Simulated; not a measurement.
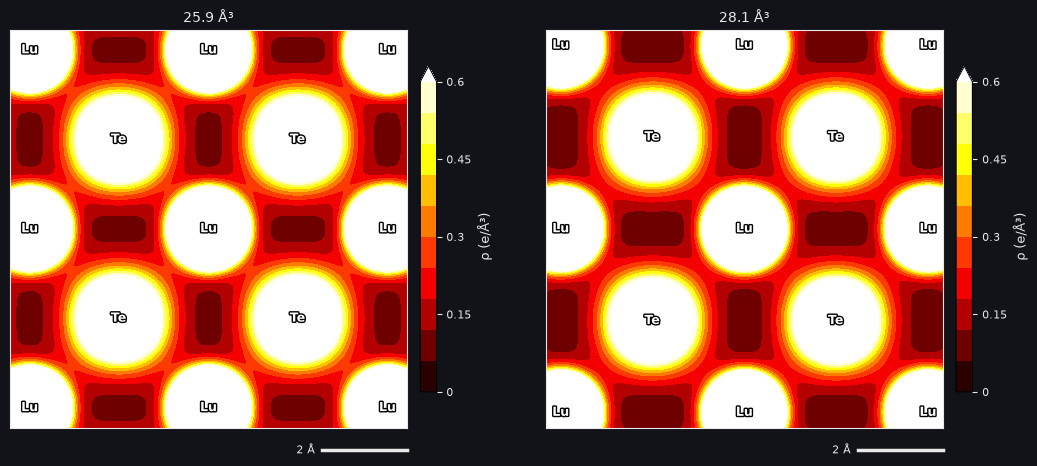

LuTe. The valence pseudo-density of cells scaled evenly to different volumes (given per atom above each panel), on the (110) plane of each (indices in the axes of the cell below), at one length scale and on one colour scale.

Level of theory: Kohn-Sham DFT of a periodic cell, PBE, built-in PAW.

The largest cell:

```
Lu Te
1.0
     0.00000    3.03896    3.03896
     3.03896    0.00000    3.03896
     3.03896    3.03896    0.00000
Lu Te
1 1
Direct
  0.00000 0.00000 0.00000
  0.50000 0.50000 0.50000
```

| volume (Å³/atom) | Lu–Te contact in the plane (Å) | ρ at its midpoint (e/Å³) | pressure (GPa) | 
| --- | --- | --- | --- |
| 25.95 | 2.960 | 0.263 | 4.8 | 
| 27.01 | 3.000 | ? | ? | 
| 28.07 | 3.039 | 0.235 | −0.8 | 

What values belong in the row with question marks?

Over the known rows ln ρ falls by 1.42 per Å of Lu–Te distance (the line through the two), which gives 0.248 e/Å³ at 3.000 Å; the calculation gives 0.248 e/Å³. For the pressure, a straight line in volume between the neighbouring rows gives 2.0 GPa; the calculation gives 1.7.

Time and hardware: 3 timed runs behind this (PBE single point; inputs of 2 atoms) took 2 to 2.6 s of wall time each, on 2 threads of Arm Neoverse V1. Launch command: `dft run input.yaml --threads 2 --pin off --max-ram 5120MiB --backend cpu --events-out ev --progress --plain --runs-dir out`. The hosts were shared, so the times are rough. The program was a development build.
